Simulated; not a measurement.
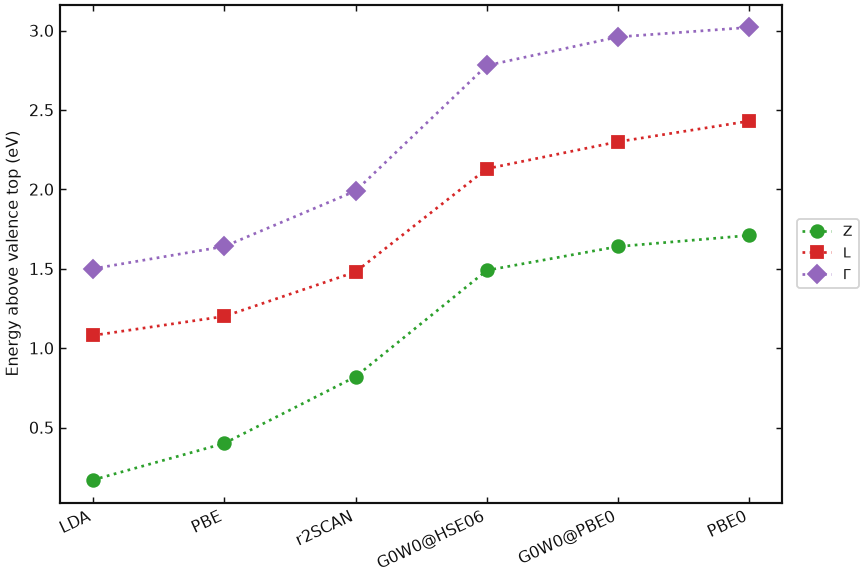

Lowest conduction level at each named k point, counted from the valence-band top at Z, by several methods on one cell of InSe, space group R3m (No. 160), 4 atoms in the primitive cell, relaxed with r2SCAN+rVV10; a = 4.021 Å, c = 25.232 Å (hexagonal axes). All runs are without spin-orbit coupling and carry no moments. In reduced coordinates of the cell that was run, Z is (0.5, 0.5, 0.5) and L is (0.5, 0, 0).

How do the methods rank at Z?

Answer. From low to high: LDA 0.17, PBE 0.40, r2SCAN 0.82, G0W0@HSE06 1.49, G0W0@PBE0 1.64, PBE0 1.71 eV. Too close to rank are G0W0@PBE0 against PBE0 (different meshes).

Do the methods agree on which of these conduction levels is lowest?

Answer. Yes: all put it at Z.

```
    method  program  Z (eV)  L (eV)  Γ (eV)
       LDA  unnamed    0.17    1.08    1.50
       PBE  unnamed    0.40    1.20    1.64
    r2SCAN  unnamed    0.82    1.48    1.99
G0W0@HSE06  unnamed    1.49    2.13    2.78
 G0W0@PBE0  unnamed    1.64    2.30    2.96
      PBE0  unnamed    1.71    2.43    3.02
```

Settings. LDA: built-in PAW set, 8×8×8 k mesh, 420 eV cutoff, fixed occupations. PBE: built-in PAW set, 8×8×8 k mesh, 420 eV cutoff, Fermi-Dirac smearing of 0.02 eV. r2SCAN: built-in PAW set, 8×8×8 k mesh, 500 eV cutoff, fixed occupations. G0W0@HSE06: HSE06, built-in PAW set, 4×4×4 k mesh, 420 eV cutoff, fixed occupations, G0W0 with empty bands 645, screening cutoff 180 eV and frequency treatment contour deformation. G0W0@PBE0: PBE0, built-in PAW set, 4×4×4 k mesh, 420 eV cutoff, fixed occupations, G0W0 with empty bands 645, screening cutoff 180 eV and frequency treatment contour deformation. PBE0: built-in PAW set, 6×6×6 k mesh, 420 eV cutoff, fixed occupations.

These are six of the 9 methods that were run on this cell. Spin-orbit coupling is left out, which matters for In and Se. LDA, r2SCAN, G0W0@HSE06, G0W0@PBE0 and PBE0: the PAW data sets were made with another functional. LDA, GGA and most meta-GGA functionals understate gaps. G0W0@HSE06 and G0W0@PBE0: the k mesh is coarse, so the values aren't converged, least of all with exact exchange. G0W0@HSE06 and G0W0@PBE0: the filled d shell of In makes GW gaps converge slowly, so they lie under their value at the basis limit. PBE0: the k mesh is thin for exact exchange. The GW values are at finite bands, cutoffs and mesh, short of the basis limit.

Cost: 6 timed runs behind this (inputs of 4 atoms) took 24 s to 5.4 min of wall time each (median 1.9 min), on 2 to 4 threads of AMD EPYC 7R13 (Zen 3) or Intel Xeon 6975P-C (Granite Rapids), where recorded, plus one NVIDIA H100 GPU for 2 of the runs. Of these: LDA single point, 24 s on 2 threads; PBE band structure, 36 s on 2 threads; r2SCAN single point, 67 s on 2 threads; PBE0 single point, 5.4 min on 4 threads. Launch command of the longest: `dft run input.yaml --threads 4 --pin off --max-ram 7372MiB --backend cpu --events-out ev --progress --plain --runs-dir out`. This isn't a like-for-like benchmark. Some hosts were shared, so the times are rough. The program was a development build.
